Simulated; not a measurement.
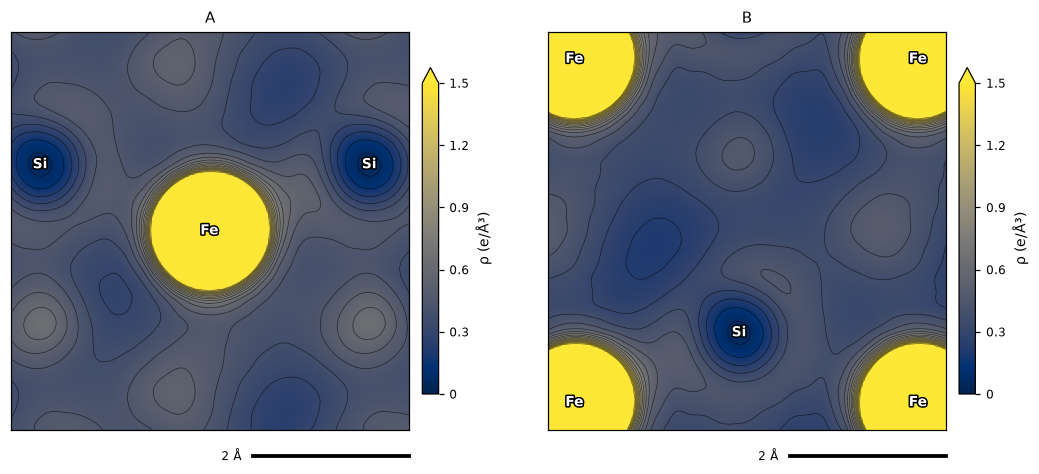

FeSi. The valence electron density of two cells that differ in size, on the (010) plane of each (indices in the axes of the calculation cell), at one length scale and on one colour scale; one has 9.4 and the other 10.7 Å³ an atom.

Method: DFT PBEsol, scalar-relativistic, plane waves, PAW.

The larger cell:

```
Fe Si
1.0
     4.40328    0.00000    0.00000
     0.00000    4.40328    0.00000
     0.00000    0.00000    4.40328
Fe Si
4 4
Direct
  0.13686 0.13686 0.13686
  0.36314 0.86314 0.63686
  0.63686 0.36314 0.86314
  0.86314 0.63686 0.36314
  0.84099 0.84099 0.84099
  0.65901 0.15901 0.34099
  0.34099 0.65901 0.15901
  0.15901 0.34099 0.65901
```

The smaller cell: a = 4.220 Å, b = 4.220 Å, c = 4.220 Å, α = 90.00°, β = 90.00°, γ = 90.00°.

> Which panel shows the smaller cell, and what does the compression change?

Panel A is the smaller cell, by 12 % in volume. From the larger cell to the smaller, one Fe–Si contact goes from 2.47 to 2.34 Å, and the density at its midpoint from 0.39 to 0.48 e/Å³; the pressure goes from 0.0 to 41 GPa.

Wall time of the runs with 8 atoms in the input: PBEsol relaxation, 34 s; PBEsol cell relaxation, 40 s. They ran on 2 threads of Intel Xeon Platinum 8488C (Sapphire Rapids). The times give a sense of scale, and aren't a controlled comparison. The hosts were shared, and the program was a development build.
